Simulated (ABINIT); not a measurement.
# G0W0 calculation of SnO2 (part 4 of 4)

Continued. System: SnO2 (R-3m, 3 atoms in the cell). Method: Kohn-Sham DFT of a periodic cell, LDA, PseudoDojo NC SR LDA v0.4.1 standard, G0W0, no spin polarisation (ABINIT 10.8.3); cutoff 952.4 eV, 5×5×5 k-mesh, fixed occupations. The structure derives from a Materials Project entry.

Geometry of the input (Å; fractional positions):
```
1.6171  0.9336  4.8006
-1.6171  0.9336  4.8006
0.0000  -1.8673  4.8006
Sn 0.5000  0.5000  0.5000
O  0.7628  0.7628  0.7628
O  0.2372  0.2372  0.2372
```

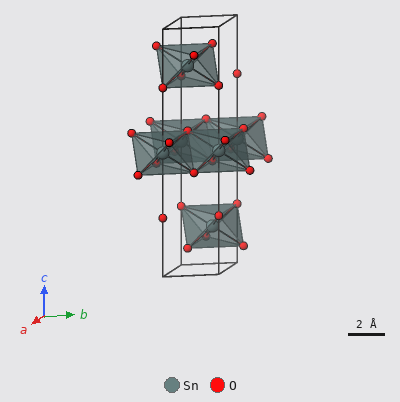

**Figure 1.** The structure as given in the input (polyhedral view of the cell 3 times as large as that of the calculation, set on its symmetry axes, seen slightly off an axis; polyhedra are completed across the faces of the cell). An atom can appear more than once, as a periodic image.

### Log, continued
```
--- !SelfEnergy_ee
iteration_state: {dtset: 4, }
kpoint     : [  -0.400,    0.200,    0.200, ]
spin       : 1
KS_gap     :    5.458
QP_gap     :    7.478
Delta_QP_KS:    2.020
data: !SigmaeeData |
     Band     E0 <VxcDFT>   SigX SigC(E0)      Z dSigC/dE  Sig(E)    E-E0       E
       11   0.424 -18.196 -24.184   4.426   0.768  -0.302 -19.396  -1.200  -0.775
       12   1.161 -19.728 -24.498   3.626   0.775  -0.290 -20.614  -0.886   0.274
       13   1.240 -18.774 -24.580   4.366   0.769  -0.301 -19.882  -1.107   0.133
       14   6.698 -17.501 -12.608  -3.766   0.810  -0.235 -16.588   0.913   7.611
       15   9.224 -13.146  -8.159  -4.215   0.832  -0.201 -12.503   0.643   9.867
       16  11.293 -14.707  -8.800  -4.752   0.807  -0.240 -13.776   0.931  12.224
...

--- !SelfEnergy_ee
iteration_state: {dtset: 4, }
kpoint     : [  -0.200,    0.200,    0.200, ]
spin       : 1
KS_gap     :    5.066
QP_gap     :    7.038
Delta_QP_KS:    1.972
data: !SigmaeeData |
     Band     E0 <VxcDFT>   SigX SigC(E0)      Z dSigC/dE  Sig(E)    E-E0       E
       11   0.208 -17.886 -23.900   4.432   0.768  -0.302 -19.102  -1.215  -1.007
       12   1.180 -19.759 -24.524   3.622   0.775  -0.290 -20.645  -0.886   0.294
       13   1.593 -19.328 -25.028   4.322   0.769  -0.300 -20.388  -1.059   0.533
       14   6.658 -17.436 -12.557  -3.753   0.810  -0.234 -16.524   0.913   7.571
       15   8.634 -11.971  -7.173  -4.107   0.840  -0.191 -11.391   0.581   9.215
       16  11.523 -14.613  -8.645  -4.866   0.808  -0.238 -13.723   0.890  12.413
...

--- !SelfEnergy_ee
iteration_state: {dtset: 4, }
kpoint     : [   0.400,    0.400,    0.200, ]
spin       : 1
KS_gap     :    4.326
QP_gap     :    6.224
Delta_QP_KS:    1.898
data: !SigmaeeData |
     Band     E0 <VxcDFT>   SigX SigC(E0)      Z dSigC/dE  Sig(E)    E-E0       E
       11   0.638 -18.891 -24.226   3.996   0.772  -0.296 -19.924  -1.033  -0.395
       12   1.148 -19.857 -24.612   3.622   0.774  -0.291 -20.734  -0.877   0.271
       13   1.327 -18.848 -24.572   4.262   0.769  -0.300 -19.972  -1.124   0.204
       14   5.653 -17.634 -13.539  -3.136   0.807  -0.239 -16.860   0.774   6.428
       15   8.166 -12.995  -8.450  -3.832   0.833  -0.201 -12.401   0.593   8.759
       16  11.191 -13.508  -7.950  -4.644   0.828  -0.208 -12.751   0.757  11.948
...

--- !SelfEnergy_ee
iteration_state: {dtset: 4, }
kpoint     : [  -0.400,    0.400,    0.200, ]
spin       : 1
KS_gap     :    5.343
QP_gap     :    7.351
Delta_QP_KS:    2.007
data: !SigmaeeData |
     Band     E0 <VxcDFT>   SigX SigC(E0)      Z dSigC/dE  Sig(E)    E-E0       E
       11   0.185 -18.592 -23.812   3.815   0.774  -0.292 -19.680  -1.087  -0.902
       12   1.163 -19.211 -24.571   4.058   0.771  -0.297 -20.215  -1.005   0.158
       13   1.464 -19.278 -24.978   4.290   0.769  -0.301 -20.362  -1.084   0.380
       14   6.807 -18.311 -13.446  -3.715   0.803  -0.246 -17.387   0.924   7.731
       15   9.533 -12.911  -7.880  -4.219   0.830  -0.205 -12.238   0.674  10.207
       16  10.767 -14.759  -9.129  -4.572   0.816  -0.226 -13.896   0.863  11.630
...

--- !SelfEnergy_ee
iteration_state: {dtset: 4, }
kpoint     : [  -0.200,    0.400,    0.200, ]
spin       : 1
KS_gap     :    5.644
QP_gap     :    7.648
Delta_QP_KS:    2.004
data: !SigmaeeData |
     Band     E0 <VxcDFT>   SigX SigC(E0)      Z dSigC/dE  Sig(E)    E-E0       E
       11  -0.334 -17.892 -23.488   4.050   0.771  -0.297 -19.083  -1.191  -1.525
       12   1.223 -19.091 -24.567   4.131   0.771  -0.297 -20.128  -1.036   0.187
       13   1.615 -19.562 -25.146   4.237   0.769  -0.300 -20.598  -1.036   0.579
       14   7.259 -18.120 -12.969  -3.948   0.805  -0.243 -17.152   0.968   8.227
       15   9.981 -13.706  -8.416  -4.375   0.824  -0.213 -12.951   0.754  10.735
       16  11.719 -14.869  -8.824  -4.906   0.804  -0.244 -13.954   0.915  12.634
...

--- !SelfEnergy_ee
iteration_state: {dtset: 4, }
kpoint     : [  -0.400,   -0.400,    0.200, ]
spin       : 1
KS_gap     :    5.103
QP_gap     :    7.064
Delta_QP_KS:    1.961
data: !SigmaeeData |
     Band     E0 <VxcDFT>   SigX SigC(E0)      Z dSigC/dE  Sig(E)    E-E0       E
       11   0.656 -18.707 -24.663   4.413   0.767  -0.304 -19.891  -1.184  -0.528
       12   1.238 -19.859 -24.602   3.612   0.775  -0.290 -20.736  -0.877   0.361
       13   1.483 -19.150 -24.853   4.309   0.769  -0.300 -20.222  -1.073   0.410
       14   6.586 -17.036 -12.187  -3.756   0.813  -0.230 -16.147   0.888   7.475
       15   8.682 -12.523  -7.720  -4.080   0.835  -0.198 -11.919   0.604   9.286
       16  11.702 -15.480  -9.342  -4.910   0.801  -0.248 -14.497   0.984  12.686
...

--- !SelfEnergy_ee
iteration_state: {dtset: 4, }
kpoint     : [   0.400,    0.400,    0.400, ]
spin       : 1
KS_gap     :    3.791
QP_gap     :    5.274
Delta_QP_KS:    1.483
data: !SigmaeeData |
     Band     E0 <VxcDFT>   SigX SigC(E0)      Z dSigC/dE  Sig(E)    E-E0       E
       11   0.557 -16.963 -22.572   4.094   0.773  -0.293 -18.135  -1.172  -0.614
       12   0.877 -19.741 -24.465   3.651   0.775  -0.291 -20.572  -0.831   0.046
       13   0.877 -19.741 -24.465   3.651   0.775  -0.291 -20.572  -0.831   0.046
       14   4.668 -17.070 -13.621  -2.644   0.810  -0.235 -16.418   0.652   5.320
       15   7.221 -13.288  -9.233  -3.448   0.833  -0.200 -12.782   0.506   7.726
       16  12.656 -13.341  -7.754  -4.819   0.831  -0.203 -12.703   0.638  13.294
       17  12.656 -13.341  -7.754  -4.819   0.831  -0.203 -12.703   0.638  13.294
...

--- !SelfEnergy_ee
iteration_state: {dtset: 4, }
kpoint     : [  -0.400,    0.400,    0.400, ]
spin       : 1
KS_gap     :    4.627
QP_gap     :    6.544
Delta_QP_KS:    1.916
data: !SigmaeeData |
     Band     E0 <VxcDFT>   SigX SigC(E0)      Z dSigC/dE  Sig(E)    E-E0       E
       11   0.509 -18.343 -23.887   4.124   0.771  -0.297 -19.438  -1.095  -0.586
       12   1.127 -19.829 -24.590   3.631   0.774  -0.291 -20.704  -0.875   0.251
       13   1.191 -18.962 -24.642   4.233   0.769  -0.301 -20.075  -1.113   0.078
       14   5.818 -17.981 -13.802  -3.181   0.805  -0.242 -17.177   0.804   6.622
       15   8.271 -13.422  -8.884  -3.794   0.829  -0.206 -12.806   0.617   8.887
       16  11.334 -13.889  -8.251  -4.692   0.825  -0.212 -13.109   0.780  12.114
...

 New Fermi energy :        8.651162E-02 Ha ,    2.354101E+00 eV

 === QP Band Gaps ===
  >>>> For spin  1
   Minimum direct gap =   3.4311 [eV], located at k-point      :   0.0000  0.0000  0.0000
   Fundamental gap    =   3.3072 [eV], Top of valence bands at :  -0.2000  0.2000  0.0000
                                       Bottom of conduction at :   0.0000  0.0000  0.0000

== END DATASET(S) ==============================================================
================================================================================

 -outvars: echo values of variables after computation  --------
            acell      9.7338951719E+00  9.7338951719E+00  9.7338951719E+00 Bohr
           etotal1    -1.1159512309E+02
           etotal3     0.0000000000E+00
           etotal4     0.0000000000E+00
            fcart1     3.9958823859E-19 -2.8249631710E-19 -5.7824115866E-19
                      -4.8104226059E-19  5.5656621889E-19  1.2873298083E-02
                       8.1454022000E-20 -2.7406990179E-19 -1.2873298083E-02
            fcart3     0.0000000000E+00  0.0000000000E+00  0.0000000000E+00
                       0.0000000000E+00  0.0000000000E+00  0.0000000000E+00
                       0.0000000000E+00  0.0000000000E+00  0.0000000000E+00
            fcart4     0.0000000000E+00  0.0000000000E+00  0.0000000000E+00
                       0.0000000000E+00  0.0000000000E+00  0.0000000000E+00
                       0.0000000000E+00  0.0000000000E+00  0.0000000000E+00
            rprim      3.1394040910E-01  1.8125357970E-01  9.3198098660E-01
                      -3.1394040910E-01  1.8125357970E-01  9.3198098660E-01
                       0.0000000000E+00 -3.6250715940E-01  9.3198098660E-01
           strten1     3.6534480554E-04  3.6534480606E-04  2.9493272665E-04
                       0.0000000000E+00  0.0000000000E+00  0.0000000000E+00
           strten3     0.0000000000E+00  0.0000000000E+00  0.0000000000E+00
                       0.0000000000E+00  0.0000000000E+00  0.0000000000E+00
           strten4     0.0000000000E+00  0.0000000000E+00  0.0000000000E+00
                       0.0000000000E+00  0.0000000000E+00  0.0000000000E+00
           xangst      0.0000000000E+00  0.0000000000E+00  7.2008888760E+00
                      -1.1548222419E-16  3.7428476043E-17  1.0986108123E+01
                       1.2632590789E-18 -9.7338963512E-18  3.4156696294E+00
             xred      5.0000000000E-01  5.0000000000E-01  5.0000000000E-01
                       7.6283000000E-01  7.6283000000E-01  7.6283000000E-01
                       2.3717000000E-01  2.3717000000E-01  2.3717000000E-01
 Calculation completed.
```

### Results in brief

| quantity | value |
| --- | --- |
| outcome | converged |
| space group (tolerance 0.01 Å) | R-3m (166) |
| electrons treated | 26 |
| quasiparticle gap | 3.31 eV |
| gap on the k-point mesh | 1.75 eV |
| wall time | 37 min (CPU time 2.5 h) |
| peak memory | 3.6 GiB |

### Remarks

Further notes kept with the run: Slow version without MPI-IO support. Processors send data to master. Points of doubt noted for this run: bands and screening cutoff small; cutoff too low for stress; k mesh coarse for many body.

Hardware: 4 MPI ranks of Arm Neoverse V1. The host was shared with other jobs.
